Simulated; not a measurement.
```
Cs Br
1.0
     4.24021    0.00000    0.00000
     0.00000    0.00000   -4.24021
     0.00000    4.24021    0.00000
Cs Br
1 1
Direct
  0.07316 0.00000 0.04390
  0.37831 0.50000 0.42698
```

Space group Pm; not relaxed (largest force 2.0 eV/Å); computed pressure about 6 GPa in this cell.

These are results of DFT PBEsol, scalar-relativistic, plane waves, PAW, not measurements.

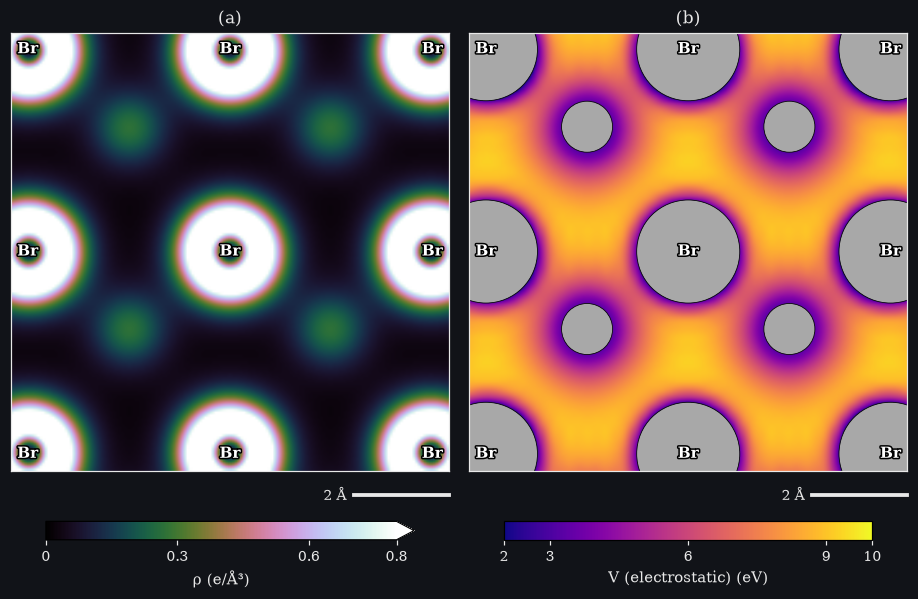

CsBr. (a) valence charge density (pseudo); (b) electrostatic potential (local pseudopotential plus Hartree) felt by an electron on the (100) plane of the conventional cell. Grey discs cover the atomic cores in the potential map.

> What do the fields say about this system?

The section cuts through Br sites. Between the atoms the lowest density in this plane is 0.02 e/Å³. Outside the cores the potential energy rises away from the atoms and is highest about 1.9 Å from the nearest atoms; its zero is arbitrary.

> Does the calculation give a band gap?

It is gapped, with a Kohn–Sham gap of 4.4 eV on the k-point mesh (the band edges may lie off the mesh, which would make the gap smaller).

Run time: the PBEsol single point behind this (2 atoms in its input) took 9 s of wall time on one thread of Arm Neoverse V2, with a peak memory of 0.37 GiB. Launch command: `dft run input.yaml --threads 1 --pin off --max-ram 2048MiB --backend cpu --events-out ev --progress --plain --runs-dir out`. The host was shared, and the program was a development build.
